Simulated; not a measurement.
Run report: Zn17O18 (charge −2), geometry relaxation (part 4 of 4)

Zn17O18 (defect cell, 35 atoms in the cell, total charge −2); DFT PBEsol, scalar-relativistic, plane waves, PAW, spin-polarised; cutoff 420 eV, 2×2×2 k-mesh, Gaussian smearing of 0.02 eV, collinear spins. The structure derives from a Materials Project entry. It belongs to a series of runs on one base structure; here: V_Zn, charge -2, atoms relaxed at the host's cell.

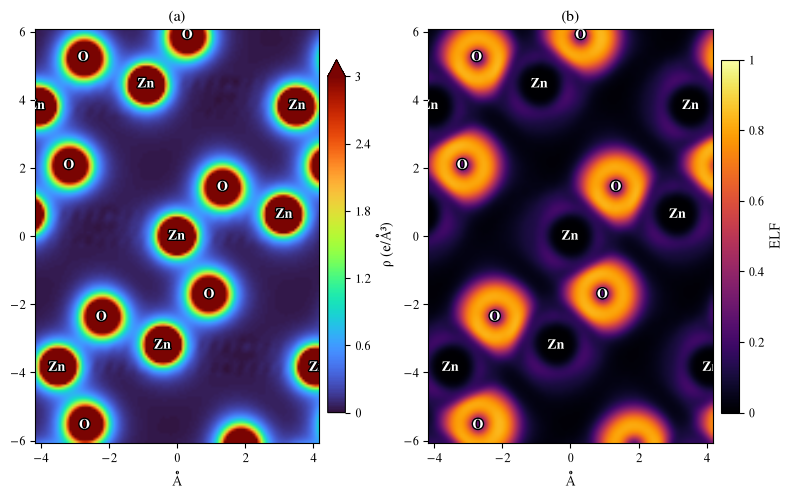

(a) valence charge density (pseudo); (b) electron localisation function on the (101̄) plane of the calculation cell. The section cuts through Zn and O sites. Zn–O (1.88 Å): ρ at the midpoint is about 0.74 e/Å³; the ELF is about 0.30 at the midpoint. Zn–O (1.98 Å): ρ is about 0.61 e/Å³ halfway; the ELF is about 0.25 at the midpoint. Zn–O (2.00 Å): ρ at the midpoint is about 0.58 e/Å³; the ELF is about 0.25 at the midpoint. The density dies away to nearly zero in the voids.

**Results in brief**

| quantity | value |
| --- | --- |
| outcome | converged |
| electrons treated | 314 |
| free energy | −65858.7510 eV |
| Fermi energy | 7.734 eV |
| gap on the k-point mesh | 1.90 eV |
| net moment of the cell | 0.00 μB |
| integrated absolute moment | 0.00 μB |
| final volume | 424.11 Å³ |
| largest force (length of the vector) at the end | 0.002 eV/Å |
| wall time | 70 s (CPU time 9 min) |
| peak memory | 3.3 GiB |

Warnings of the run: starting moments were lost or changed. The cell is charged and computed with a neutralising background, so its energy and pressure depend on the cell and aren't those of a real crystal.

Hardware: 8 threads of AMD EPYC 7B13 (Zen 3). The machine was shared with other jobs. The program was a development build.
